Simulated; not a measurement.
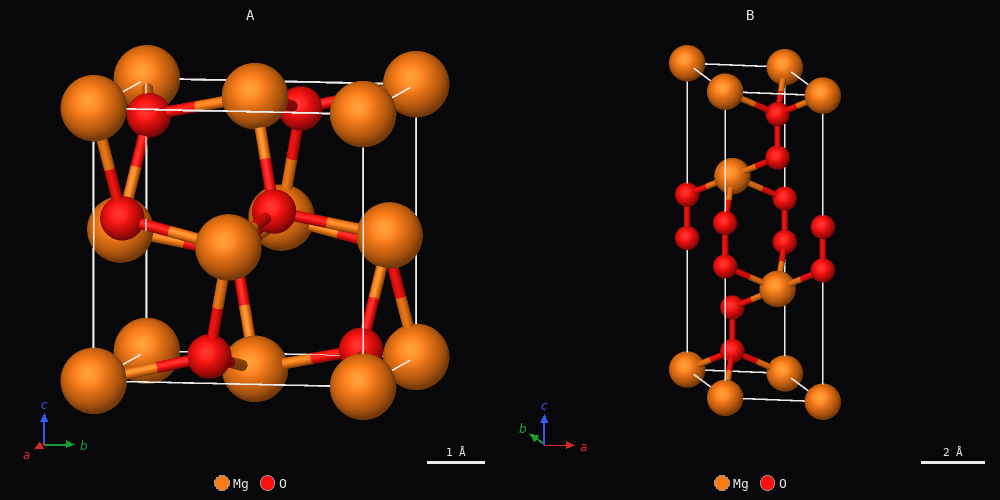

Two structures of MgO2, each relaxed (cell and atoms) at zero pressure; conventional cells in solid outline, small ones repeated, each panel with its own scale. Alike in all runs: unnamed code; functional PBEsol; potentials built-in PAW; cutoff 420 eV; occupations fermi-dirac, width 0.05 eV; no spin polarisation; no spin-orbit coupling.

### Give the type and space group of each panel.

A: pyrite, Pa-3; B: 9 atoms a cell on a rhombohedral (trigonal R) lattice, R-3m.

### Which of these is lowest in energy, and how far above it do the others lie?

A, then B (+75 meV/atom), static energies at zero smearing.

### Collect the results in a table.

| panel | space group | E − E(lowest) (meV/atom) | volume (Å³/atom) | gap (eV) |
| --- | --- | --- | --- | --- |
| A | Pa-3 | 0 | 9.5 | 3.97 |
| B | R-3m | 75 | 10.0 | 2.48 |

The starts are database entries or structure types tried for this composition, and the most stable form need not be among them. Gaps are the least found among the computed k-points; where the band edges lie elsewhere, the true gap is smaller, at times by an eV.

Caveat: the plane-wave basis is chosen anew once the cell has moved, so the energies of steps on either side of that aren't comparable; semilocal functionals give gaps below the measured ones.

Of two timed runs behind this (PBEsol cell relaxation; inputs of 3 to 12 atoms), the shorter took 8.8 s of wall time and the longer 40 s, on 2 to 4 threads of AMD EPYC (Zen 3) or Intel Xeon 6975P-C (Granite Rapids). Launch command of the longer: `dft run input.yaml --threads 2 --pin off --max-ram 5632MiB --backend cpu --events-out ev --progress --plain --runs-dir out`. The hosts were shared, and the program was a development build.
